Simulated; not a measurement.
## Electronic structure of Te2Mo in real space

Input file:

```
crystal:
  lattice:
    - [3.5613831954, 0.0, 0.0]
    - [-1.7806915977, 3.0842483198, 0.0]
    - [0.0, 0.0, 38.99026814]
  atoms:
    - { symbol: Te, position: [0.33333333, 0.66666667, 0.85991908] }
    - { symbol: Te, position: [0.33333333, 0.66666667, 0.23636933] }
    - { symbol: Te, position: [0.66666667, 0.33333333, 0.67177683] }
    - { symbol: Te, position: [0.66666667, 0.33333333, 0.04818191] }
    - { symbol: Te, position: [0.66666667, 0.33333333, 0.76363067] }
    - { symbol: Te, position: [0.66666667, 0.33333333, 0.14008092] }
    - { symbol: Te, position: [0.33333333, 0.66666667, 0.95181809] }
    - { symbol: Te, position: [0.33333333, 0.66666667, 0.32822317] }
    - { symbol: Mo, position: [0.33333333, 0.66666667, 0.717662] }
    - { symbol: Mo, position: [0.33333333, 0.66666667, 0.09414116] }
    - { symbol: Mo, position: [0.66666667, 0.33333333, 0.90585884] }
    - { symbol: Mo, position: [0.66666667, 0.33333333, 0.282338] }
basis:
  ecutwfc: 420
kpoints:
  mp_grid: { grid: [9, 9, 1] }
hamiltonian:
  xc: pbe
  dispersion: d3bj
scf:
  occupations: { method: gaussian, width: 0.02 }
output:
  forces: true
  stress: true
  eigenvalues: true
  write_density: true
  write_potential: true
  elf: true
  volumetric_format: npy
relax:
  adjacent_minimum: "off"
  f_tol: 0.005
  max_steps: 80
  cell: { stress_tol: 0.05 }
```

Launched as:

```sh
dft run input.yaml --threads 2 --pin off --max-ram 6144MiB --backend cpu --events-out ev --progress --plain --runs-dir out
```

The fields are those of the relaxed geometry.

Space group P6₃/mmc; a structure from a database of computed crystals, not necessarily the ambient phase; computed without spin polarisation.

Method: DFT PBE+D3(BJ), scalar-relativistic, plane waves, PAW.

The density is the valence pseudo-density of a PAW calculation; it isn't the true density close to the nuclei.

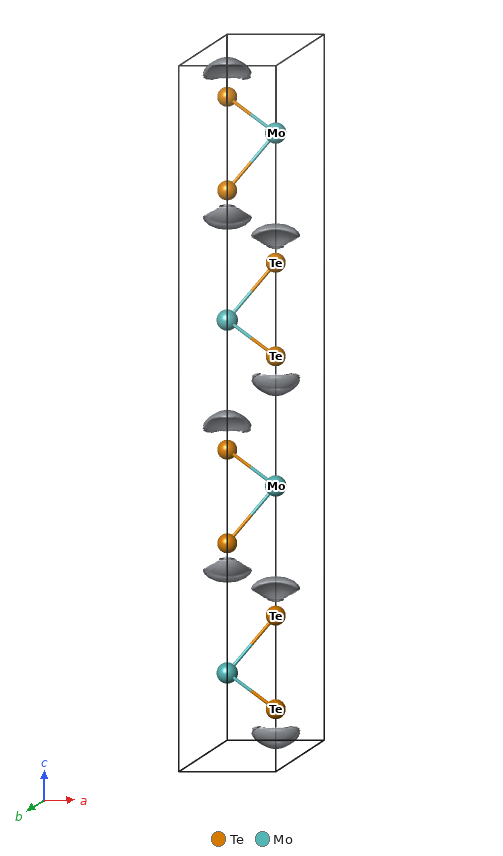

Figure 1. Isosurface of the ELF at 0.7 (grey), seen at an oblique angle. Core shells and regions of very low density are left out. Sticks mark near contacts.

> Where are the electrons localised?

The surface consists of eight lobes on Te, pointing away from the bonds (lone pairs), counted in one cell of 12 atoms. Regions shared between cells count once. Profiles from the grid: Te–Mo (2.72 Å): the ELF is about 0.55 at the midpoint.

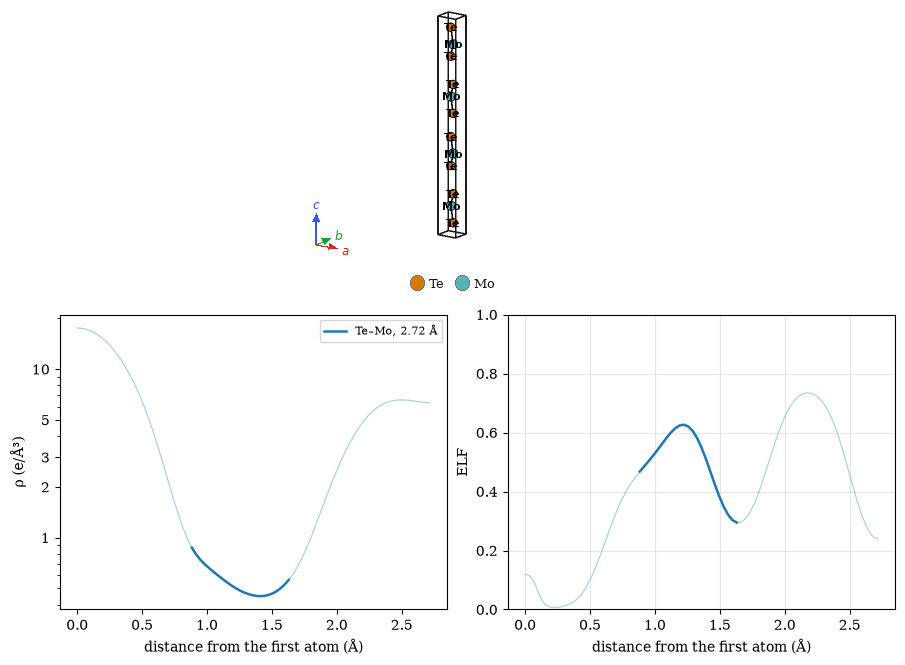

Figure 2. Valence electron density and electron localisation function along straight lines between neighbouring atoms. Thin, pale parts lie inside the atomic spheres. The structure is drawn too.

> What can be read from the curves?

Te–Mo (2.72 Å): the density is about 0.45 e/Å³ at the midpoint; the ELF is about 0.55 at the midpoint.

> Does the calculation make it a metal, or give it a gap?

It is gapped, with a Kohn–Sham gap of 0.68 eV on the k-point mesh, an upper bound to the gap of this method.

A run of the PBE+D3(BJ) cell relaxation behind this (12 atoms in its input) took 20 min of wall time on 2 threads of AMD EPYC 7R43 (Zen 3), with a peak memory of 1.4 GiB. The host was shared, so the time is rough. The program was a development build.
